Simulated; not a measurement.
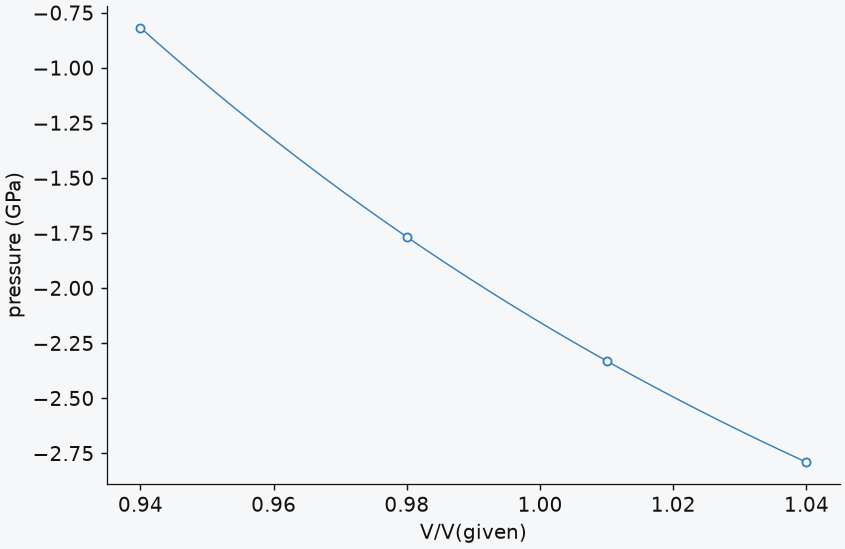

The picture above shows the pressure against V/V(given).

How it was computed, with an electronic-structure code: periodic Kohn-Sham DFT of a crystal at fixed atoms, scaled to the stated factor times the given cell; pressure positive in compression. Level: LDA.

### For which of these solids was it computed?
A. Cs₂O, R-3m (No. 166), 33.1 Å³/atom
B. SnO, P4/nmm (No. 129), 17.5 Å³/atom
C. TiSb, P6_3/mmc (No. 194), 22.9 Å³/atom

A, Cs₂O: pressure from −2.790 GPa to −0.817 GPa. The others give: TiSb, pressure from −11.912 GPa to −5.438 GPa; SnO, pressure from −7.501 GPa to 1.154 GPa.

For Cs₂O, limits of the calculation: field gradient without spin-orbit coupling on heavy atoms; no spin-orbit coupling on heavy atoms; the volumes run don't bracket the minimum of the energy, so any equilibrium value is extrapolated; the atomic fractions, and in a volume scan the shape, are frozen while scaling, which makes layered, chain and framework solids too stiff.

For SnO, limits of the calculation: PAW files made with PBE; field gradient without spin-orbit coupling on heavy atoms; small gap, it may come from the mesh; the atomic fractions, and in a volume scan the shape, are frozen while scaling, which makes layered, chain and framework solids too stiff.

For TiSb, limits of the calculation: PAW files made with PBE; field gradient without spin-orbit coupling on heavy atoms; no gap: field gradients move with the k mesh; no spin-orbit coupling on heavy atoms; the volumes run don't bracket the minimum of the energy, so any equilibrium value is extrapolated; the atomic fractions, and in a volume scan the shape, are frozen while scaling, which makes layered, chain and framework solids too stiff.

Run times: 12 timed runs behind this (inputs of 3 to 4 atoms) took 3.3 to 43 s of wall time each (median 11 s), on one thread of various AMD EPYC, Arm Neoverse and Intel Xeon processors. Launch command: `dft run input.yaml --threads 1 --pin off --max-ram 4096MiB --backend cpu --events-out ev --progress --plain --runs-dir out`. The hosts were shared with other jobs. The program was a development build.
